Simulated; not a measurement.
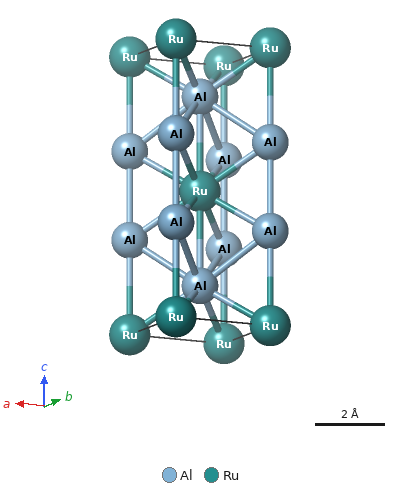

Fig. 1: The starting structure (ball-and-stick view of the cell 2 times as large as that of the calculation, set on its symmetry axes, seen at an oblique angle).

## Geometry relaxation of Al2Ru

System: Al2Ru (I4/mmm, 3 atoms in the cell).
Method: DFT PBEsol, scalar-relativistic, plane waves, PAW, no spin polarisation.

The structure derives from a Materials Project entry. It belongs to a series of runs on one base structure; here: volume × 0.94, shape and atoms relaxed.

## The input
```yaml
crystal:
  lattice:
    - [-1.5296253437, 1.5296253437, 4.1212313507]
    - [1.5296253437, -1.5296253437, 4.1212313507]
    - [1.5296253437, 1.5296253437, -4.1212313507]
  atoms:
    - { symbol: Al, position: [0.6597558456, 0.6597558456, 0.0] }
    - { symbol: Al, position: [0.3402441544, 0.3402441544, 0.0] }
    - { symbol: Ru, position: [0.0, 0.0, 0.0] }
basis:
  ecutwfc: 420
kpoints:
  mp_grid: { grid: [18, 18, 18] }
hamiltonian:
  xc: pbesol
scf:
  occupations: { method: gaussian, width: 0.1 }
output:
  forces: true
  stress: true
  eigenvalues: true
relax:
  adjacent_minimum: "off"
  f_tol: 0.01
  max_steps: 30
  cell: { stress_tol: 0.1, fix: [volume] }
```

Hardware: 1 thread of Intel Xeon (Granite Rapids), 192 GiB of memory available, shared host.

Command:
```bash
dft run input.yaml --threads 1 --pin off --max-ram 2560MiB --backend cpu --events-out ev --progress --plain --runs-dir out
```

## What the program printed
```
basis.fft_grid_basis auto: the FFT boxes are laid along the combinations [[1, 0, 1], [0, 1, 1], [0, 0, 1]] of the cell's own vectors, 3.059, 3.059 and 4.654 Å long. The dense box has 24×24×32 points. Along the cell's own vectors, as sized, it would have 32×32×32, 1.78 times as many. Of the 16 symmetry operations that the crystal satisfies within crystal.symmetry.tolerance (time reversal apart; of a slab, those that keep its plane) the dense box along the cell's own vectors carries 16, and the one as laid loses 12 of those. basis.fft_grid_basis: typed keeps the cell's own vectors: state it where this run's energies or levels are differenced outside the engine with another run's, or held beside a run that keeps those vectors.
Engine: dft, x86_64-unknown-linux-gnu
Pseudopotentials: kind: paw
Pseudopotential: Al, paw, valence charge 3, recommended cutoff 420 eV (normal), Al.paw
Pseudopotential: Ru, paw, valence charge 16, recommended cutoff 420 eV (normal), Ru.paw
Functional definition: PBEsol
  exchange = pbesol_x
  correlation = pbesol_c
Crystal: 3 atoms, lattice volume = 38.571 Å³
Basis set: ecut = 420 eV, 745 PW (Γ), FFT grids on a1+a3, a2+a3, a3, exchange–correlation on 48×48×64 points (8 copies of the dense FFT grid, shifted against one another)
Bands: 15, of which v1, the nominal top of the filled ones, is band 11 counted from 1 (10 counted from 0)
Symmetry: 16 space group operations
Space group: I4/mmm (ITA 139), of the structure as read, at distance tolerance 3.4e-5 Å
k-points: 480 of 5832
Non-local potential: Al, projectors of the file, l = 0: 2, l = 1: 2, l = 2: 1
Non-local potential: Ru, projectors of the file, l = 0: 3, l = 1: 2, l = 2: 2, l = 3: 1
PAW form: soft (Blöchl's): semilocal exchange-correlation on the pseudo side does not see the compensation charge
PAW frozen core: Al, regenerated for the run's functional, and the local potential with it (the file was generated under x = pbe(κ = 0.804, μ = 0.2195149727645171), c = pbe(β = 0.06672455060314922))
PAW frozen core: Ru, regenerated for the run's functional, and the local potential with it (the file was generated under x = pbe(κ = 0.804, μ = 0.2195149727645171), c = pbe(β = 0.06672455060314922))
PAW one-centre angular grid: Al, 110 points (default); XC on 64 Gauss nodes
PAW one-centre angular grid: Ru, 590 points (default); XC on 64 Gauss nodes
Initial density: superposition of atomic densities (neutral atoms: chi_scale 0, normalization atom), corrected by the library's trained network
Initial wavefunctions: pseudopotential atomic-orbital guess
Functional: x = pbesol(κ = 0.804, μ = 0.12345679012345678), c = pbesol(β = 0.046)
SCF iter   1: F=—  HF=-6867.489132 eV  |F-HF|=—  |Δ(HF+E_count)|=         —  Δρ=9.32e-3  dr2=4.02e-2  ethr=1.77e-3  ⟨swp⟩=5.2  Hψ=39626  notcnv=0
preconditioner: auto → Kerker (q_TF=auto, 2.485 Å⁻¹)  [metal: Δε(μ)=0.081 eV  Ē_g=7.742 eV  σ=0.100 eV  W_gap=0.42  n_scr=10 (ndim 8)  ℏωp=22.4 eV  f_vac=0.000  D(μ)=0.10/eV (n_scr^D=0)]
SCF iter   2: F=—  HF=-6867.481557 eV  |F-HF|=—  |Δ(HF+E_count)|=   7.58e-3  Δρ=2.91e-3  dr2=2.50e-3  ethr=1.83e-4  ⟨swp⟩=2.1  Hψ=13158  notcnv=0
SCF iter   3: F=—  HF=-6867.481156 eV  |F-HF|=—  |Δ(HF+E_count)|=   4.01e-4  Δρ=1.63e-3  dr2=8.76e-4  ethr=1.14e-5  ⟨swp⟩=1.6  Hψ=7552  notcnv=0
SCF iter   4: F=—  HF=-6867.480912 eV  |F-HF|=—  |Δ(HF+E_count)|=   2.45e-4  Δρ=2.32e-4  dr2=1.43e-5  ethr=3.98e-6  ⟨swp⟩=2.7  Hψ=11892  notcnv=0
SCF iter   5: F=—  HF=-6867.480914 eV  |F-HF|=—  |Δ(HF+E_count)|=   2.00e-6  Δρ=4.34e-5  dr2=6.27e-7  ethr=6.48e-8  ⟨swp⟩=2.4  Hψ=11698  notcnv=0
SCF iter   6: F=-6867.480913 eV  HF=-6867.480913 eV  |F-HF|=5.24e-9  |Δ(HF+E_count)|=   1.10e-7  Δρ=6.05e-6  dr2=9.22e-9  ethr=4.55e-10  ⟨swp⟩=5.1  Hψ=34665  notcnv=0
SCF 1 converged in 6 iterations: F = -6867.480913 eV  dr2 = 9.22e-9
  greatest PAW one-centre occupation: 0.999 electrons in one spin orbital (limit 2), on the Ru atom at site 2 (counted from 0), in its partial waves of l = 0
relax step   1: F+E_penalty+E_count = -6867.48091342 eV  Δ(F+E_penalty+E_count) = +0.000e0 eV  max|allowed force component| = 1.077e-1 eV/Å  Δτ_max = 0.0000 Å  P = +12.772 GPa  Ω = 38.571 Å³  fix = [volume]  reactions: volume +12.772 GPa  (6 SCF iters, dr2 threshold 1.00e-7 eV, accepted)
Initial density: handed on by an earlier stage of this run
Initial wavefunctions: those handed on with the density
iter 1 solved again at ethr=4.41e-7 eV; its pass at ethr=3.10e-3 eV (dr2=9.71e-5 eV) is discarded
SCF iter   1: F=—  HF=-6867.481378 eV  |F-HF|=—  |Δ(HF+E_count)|=         —  Δρ=4.13e-4  dr2=9.61e-5  ethr=4.41e-7  ⟨swp⟩=2.0  Hψ=41473  notcnv=0
preconditioner: auto → Kerker (q_TF=auto, 2.485 Å⁻¹)  [metal: Δε(μ)=0.022 eV  Ē_g=7.743 eV  σ=0.100 eV  W_gap=0.12  n_scr=10 (ndim 8)  ℏωp=22.4 eV  f_vac=0.000  D(μ)=0.20/eV (n_scr^D=0)]
SCF iter   2: F=—  HF=-6867.481366 eV  |F-HF|=—  |Δ(HF+E_count)|=   1.12e-5  Δρ=1.99e-4  dr2=1.85e-5  ethr=4.37e-7  ⟨swp⟩=1.3  Hψ=7681  notcnv=0
SCF iter   3: F=—  HF=-6867.481362 eV  |F-HF|=—  |Δ(HF+E_count)|=   4.77e-6  Δρ=8.65e-5  dr2=7.27e-6  ethr=8.42e-8  ⟨swp⟩=2.5  Hψ=11468  notcnv=0
SCF iter   4: F=-6867.481360 eV  HF=-6867.481360 eV  |F-HF|=1.92e-7  |Δ(HF+E_count)|=   1.91e-6  Δρ=2.46e-5  dr2=2.63e-7  ethr=1.36e-9  ⟨swp⟩=3.1  Hψ=29111  notcnv=0
SCF 2 converged in 4 iterations: F = -6867.481360 eV  dr2 = 2.63e-7
relax step   2: F+E_penalty+E_count = -6867.48135952 eV  Δ(F+E_penalty+E_count) = -4.461e-4 eV  max|allowed force component| = 3.574e-3 eV/Å  Δτ_max = 0.0043 Å  P = +12.638 GPa  Ω = 38.571 Å³  energy of the carried Pulay correction = +9.605e-16 eV  fix = [volume]  reactions: volume +12.638 GPa  (4 SCF iters, dr2 threshold 3.00e-7 eV, accepted)
iter 1 solved again at ethr=2.21e-7 eV; its pass at ethr=3.10e-3 eV (dr2=4.86e-5 eV) is discarded
SCF iter   1: F=—  HF=-6867.481421 eV  |F-HF|=—  |Δ(HF+E_count)|=         —  Δρ=2.71e-4  dr2=5.50e-5  ethr=2.21e-7  ⟨swp⟩=2.0  Hψ=41402  notcnv=0
preconditioner: auto → Kerker (q_TF=auto, 2.485 Å⁻¹)  [metal: Δε(μ)=0.024 eV  Ē_g=7.745 eV  σ=0.100 eV  W_gap=0.13  n_scr=10 (ndim 8)  ℏωp=22.4 eV  f_vac=0.000  D(μ)=0.21/eV (n_scr^D=0)]
SCF iter   2: F=—  HF=-6867.481415 eV  |F-HF|=—  |Δ(HF+E_count)|=   5.90e-6  Δρ=1.26e-4  dr2=9.64e-6  ethr=2.21e-7  ⟨swp⟩=2.4  Hψ=9580  notcnv=0
SCF iter   3: F=—  HF=-6867.481413 eV  |F-HF|=—  |Δ(HF+E_count)|=   2.50e-6  Δρ=6.08e-5  dr2=3.81e-6  ethr=4.38e-8  ⟨swp⟩=2.0  Hψ=11572  notcnv=0
SCF iter   4: F=-6867.481412 eV  HF=-6867.481412 eV  |F-HF|=3.26e-8  |Δ(HF+E_count)|=   1.26e-6  Δρ=1.31e-5  dr2=5.06e-8  ethr=8.24e-10  ⟨swp⟩=3.1  Hψ=29431  notcnv=0
SCF 3 converged in 4 iterations: F = -6867.481412 eV  dr2 = 5.06e-8
relax step   3: F+E_penalty+E_count = -6867.48141161 eV  Δ(F+E_penalty+E_count) = -5.209e-5 eV  max|allowed force component| = 1.137e-3 eV/Å  Δτ_max = 0.0006 Å  P = +12.636 GPa  Ω = 38.571 Å³  energy of the carried Pulay correction = +1.419e-17 eV  fix = [volume]  reactions: volume +12.636 GPa  (4 SCF iters, dr2 threshold 1.81e-7 eV, accepted)
Initial wavefunctions: pseudopotential atomic-orbital guess (no wavefunctions were taken with the density)
iter 1 solved again at ethr=5.85e-8 eV; its pass at ethr=3.10e-3 eV (dr2=1.29e-5 eV) is discarded
SCF iter   1: F=—  HF=-6867.481409 eV  |F-HF|=—  |Δ(HF+E_count)|=         —  Δρ=1.59e-5  dr2=5.20e-8  ethr=5.85e-8  ⟨swp⟩=3.0  Hψ=58365  notcnv=0
preconditioner: auto → Kerker (q_TF=auto, 2.485 Å⁻¹)  [metal: Δε(μ)=0.029 eV  Ē_g=7.745 eV  σ=0.100 eV  W_gap=0.16  n_scr=10 (ndim 8)  ℏωp=22.4 eV  f_vac=0.000  D(μ)=0.21/eV (n_scr^D=0)]
SCF iter   2: F=—  HF=-6867.481412 eV  |F-HF|=—  |Δ(HF+E_count)|=   3.26e-6  Δρ=8.28e-6  dr2=2.10e-8  ethr=2.36e-10  ⟨swp⟩=2.0  Hψ=11611  notcnv=0
SCF iter   3: F=—  HF=-6867.481412 eV  |F-HF|=—  |Δ(HF+E_count)|=   9.83e-9  Δρ=1.69e-6  dr2=1.59e-9  ethr=9.53e-11  ⟨swp⟩=2.4  Hψ=10164  notcnv=0
SCF iter   4: F=—  HF=-6867.481412 eV  |F-HF|=—  |Δ(HF+E_count)|=  4.54e-10  Δρ=6.65e-7  dr2=2.97e-10  ethr=7.22e-12  ⟨swp⟩=2.1  Hψ=10401  notcnv=0
SCF iter   5: F=-6867.481412 eV  HF=-6867.481412 eV  |F-HF|=1.27e-11  |Δ(HF+E_count)|=  8.37e-11  Δρ=2.22e-7  dr2=1.59e-11  ethr=1.00e-12  ⟨swp⟩=4.1  Hψ=23840  notcnv=0
SCF 4 converged in 5 iterations: F = -6867.481412 eV  dr2 = 1.59e-11
relax step   4: F+E_penalty+E_count = -6867.48141235 eV  Δ(F+E_penalty+E_count) = -7.313e-7 eV  max|allowed force component| = 1.251e-3 eV/Å  Δτ_max = 0.0000 Å  P = +12.636 GPa  Ω = 38.571 Å³  fix = [volume]  reactions: volume +12.636 GPa  stress off target by 2.63e-2 GPa on what of the cell is left free  SCF on the basis re-selected at this cell (its energy is not comparable with the rows above)  (5 SCF iters)
```

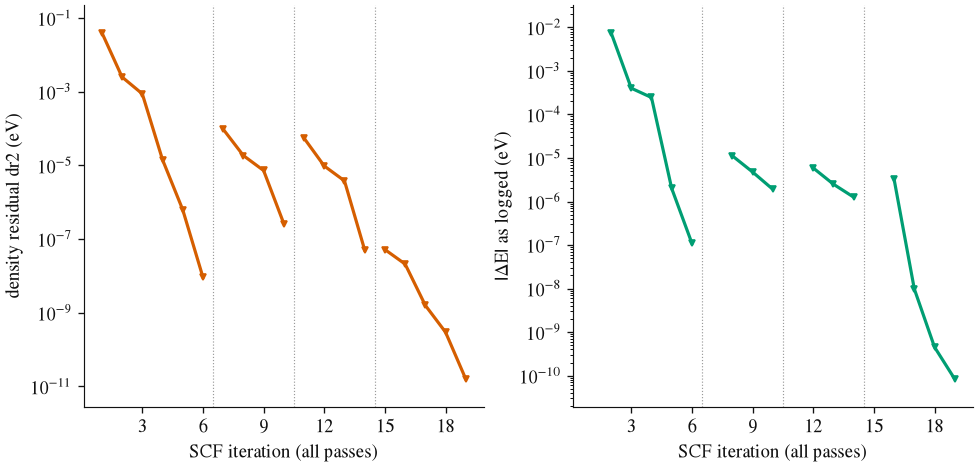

Fig. 2: Convergence of the self-consistent field: density residual dr2 and size of the energy change against the SCF iteration. The dotted lines part the SCF passes of the relaxation: geometry steps, rejected trials and re-solves on a re-selected basis. The passes take 6, 4, 4 and 5 iterations.

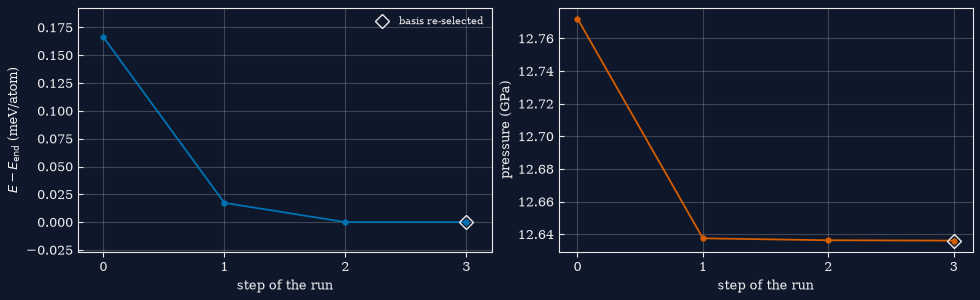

Fig. 3: Progress of the relaxation, step by step (the first geometry is step 0 here and step 1 in the log). The largest moves relative to the cell, 0.005 Å, are those of Al1 and Al2. Ru stays in place. Distances before and after: Al1–Al2 2.634 → 2.642 Å, Al1–Ru3 2.804 → 2.799 Å. The space group stays I4/mmm (No. 139). After 2 geometry steps the energy has fallen by 0.2 meV per atom. The largest force component goes from 0.11 to 0.0013 eV/Å. Pressure: 12.77 GPa at the start and 12.64 GPa at the end. A last SCF at the same geometry on a re-selected plane-wave basis shifts the energy by next to nothing (0.0 meV per atom). (Atoms are counted from 1 in the order of the input.)

```
basis re-selected at this cell: Δ(F+E_penalty+E_count) = -7.313e-7 eV, ΔP = -0.000 GPa vs the last step (what re-selecting the basis moved, of the pressure what is left beyond the Pulay correction that the steps carried, after the strain that the cell walked since its last selection, with what the two solves' SCF thresholds leave and, on support functions, any second-order correction that the steps lacked; it is no measure of the basis error at this ecutwfc). This SCF's stress stands 2.63e-2 GPa from its target on what of the cell is left free (relax.cell.stress_tol is 1.00e-1 GPa) and its largest allowed force component is 1.25e-3 eV/Å (relax.f_tol is 1.00e-2 eV/Å): within both
SCF converged after 5 iterations
Free energy (F): -6867.481412 eV
Harris-Foulkes:  -6867.481412 eV  (|F-HF|=1.27e-11)
Internal energy: -6867.480357 eV  (E = F + TS)
E sigma→0 (E₀):  -6867.480884 eV
Entropy (-TS):   -0.001056 eV (-0.352 meV/atom)
Fermi energy:    15.131114 eV
--- Per-component energies (eV) ---
  E_band       = -124.835458
  E_kinetic    = 571.271561
  E_local      = -2083.838533  (includes V_loc(G=0)·N_el)
  E_nonlocal   = 366.763619
  E_hartree    = 777.663579
  E_xc         = -273.025729
  E_vxc        = -303.130512  (∫ρ·V_xc dr)
  E_paw        = -4310.351361  (= ΣΔE_a)
  E_vpaw       = -231.228350  (= ΣTr[D̂ρ^β])
  E_aug_tail   = -0.000193  (compensation charges beyond the density's cutoff)
  E_ewald      = -1916.254873
  E_core_change = 0.291574  (= ΣΔE_core)
  E_smearing   = -0.001056  (= −TS)
  E_closure    = -0.000000  (closes the sum)
  Σ components = -6867.481412   (vs F -6867.481412, Δ=0.00e0)
--- Forces (eV/Å), atoms counted from 1 ---
  atom   1  Al    -0.00000000    -0.00000000    -0.00125062
  atom   2  Al     0.00000000     0.00000000     0.00125062
  atom   3  Ru    -0.00000000     0.00000000    -0.00000000
  max |Σ_I F_I| component: 6.94e-18 eV/Å
--- Stress (GPa, compression-positive) ---
       12.622949       0.000000       0.000000
        0.000000      12.622949       0.000000
       -0.000000       0.000000      12.662465
  P = ⅓ Tr σ = 12.6361 GPa (126.361 kbar)
--- Band table (eV; the first three rows and the last of 480) ---
  k-point 0: bands = ["-57.4460", "-27.4932", "-27.4932", "-27.4376", "3.7726", "9.3563", "10.9755", "12.9840", "12.9840", "13.1871", "14.1295", "17.8107", "19.6189", "21.5119", "21.5119"]
  k-point 1: bands = ["-57.4452", "-27.4981", "-27.4977", "-27.4366", "3.8790", "9.4500", "11.0261", "12.4850", "12.8314", "13.7587", "13.9850", "17.7835", "19.3276", "21.0031", "21.3465"]
  k-point 2: bands = ["-57.4432", "-27.5120", "-27.5106", "-27.4336", "4.1944", "9.7194", "11.1787", "11.9993", "12.4248", "13.5733", "14.4344", "17.7259", "18.8550", "20.0670", "21.0214"]
  k-point 479: bands = ["-57.4459", "-27.4933", "-27.4933", "-27.4411", "5.6996", "6.3928", "10.7920", "12.2579", "13.4631", "13.4631", "14.1598", "18.3933", "18.3933", "21.4350", "21.9828"]
--- Relaxed structure (3 steps of the walk, 3 accepted, 1 SCFs on fresh bases) ---
  F+E_penalty+E_count = -6867.48141235 eV   max|allowed force component| = 1.251e-3 eV/Å   (the final SCF, on the basis selected at the relaxed cell)
  cell:  # Å, volume = 38.5707 Å³
    - [-1.5298785590739505, 1.5298785590739505, 4.119867225724305]
    - [1.5298785590739505, -1.5298785590739505, 4.119867225724305]
    - [1.5298785590739505, 1.5298785590739505, -4.119867225724305]
  atoms:
    - { symbol: Al, position: [0.6603456191114722, 0.6603456191114722, -4.547770138450165e-36] }
    - { symbol: Al, position: [0.33965438088852773, 0.33965438088852773, -8.548060086002815e-36] }
    - { symbol: Ru, position: [4.3846206801815415e-21, 4.384620680181552e-21, 4.098587428749552e-36] }
```

## Trajectory as extended XYZ (Å, eV, eV/Å), 4 frames, from step=1 to step=4
```
3
Lattice="-1.5296 1.5296 4.1212 1.5296 -1.5296 4.1212 1.5296 1.5296 -4.1212" Properties=species:S:1:pos:R:3:forces:R:3 step=1 energy=-6867.48091 pressure_GPa=12.77
Al    0.0000    0.0000    5.4380    0.0000   0.0000   0.1077
Al    0.0000    0.0000    2.8045    0.0000   0.0000  -0.1077
Ru    0.0000    0.0000    0.0000    0.0000   0.0000   0.0000
3
Lattice="-1.5289 1.5289 4.1250 1.5289 -1.5289 4.1250 1.5289 1.5289 -4.1250" Properties=species:S:1:pos:R:3:forces:R:3 step=2 energy=-6867.48136 pressure_GPa=12.64
Al    0.0000    0.0000    5.4473    0.0000   0.0000  -0.0036
Al    0.0000    0.0000    2.8028    0.0000   0.0000   0.0036
Ru    0.0000    0.0000    0.0000    0.0000   0.0000   0.0000
3
Lattice="-1.5299 1.5299 4.1199 1.5299 -1.5299 4.1199 1.5299 1.5299 -4.1199" Properties=species:S:1:pos:R:3:forces:R:3 step=3 energy=-6867.48141 pressure_GPa=12.64
Al    0.0000    0.0000    5.4411    0.0000   0.0000  -0.0011
Al    0.0000    0.0000    2.7987    0.0000   0.0000   0.0011
Ru    0.0000    0.0000    0.0000    0.0000   0.0000   0.0000
3
Lattice="-1.5299 1.5299 4.1199 1.5299 -1.5299 4.1199 1.5299 1.5299 -4.1199" Properties=species:S:1:pos:R:3:forces:R:3 step=4 energy=-6867.48141 pressure_GPa=12.64
Al    0.0000    0.0000    5.4411    0.0000   0.0000  -0.0013
Al    0.0000    0.0000    2.7987    0.0000   0.0000   0.0013
Ru    0.0000    0.0000    0.0000    0.0000   0.0000   0.0000
```

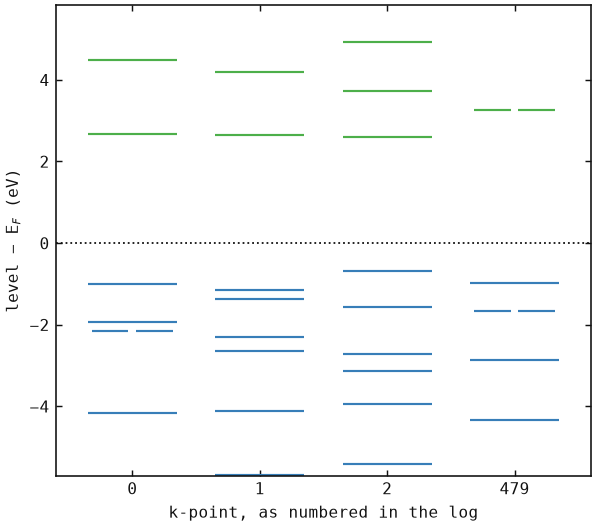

Fig. 4: Kohn–Sham levels near the Fermi level (dotted) at the few k-points that the log prints; levels within 0.02 eV of each other stand side by side. The system is metallic on the full mesh.

## Key numbers

- outcome: converged
- space group (tolerance 0.01 Å): I4/mmm (139)
- electrons treated: 22
- free energy: −6867.4814 eV
- Fermi energy: 15.131 eV
- gap on the k-point mesh: none (metallic)
- pressure: 12.64 GPa
- final volume: 38.57 Å³
- largest force (length of the vector) at the end: 0.001 eV/Å
- final cell: a = 4.653 Å, b = 4.653 Å, c = 4.653 Å, α = 141.61°, β = 141.61°, γ = 55.41°
- wall time: 29 s
- peak memory: 0.58 GiB

## Remarks

The cell is under a pressure of 12.6 GPa at this level, so it is not at its volume of zero pressure.
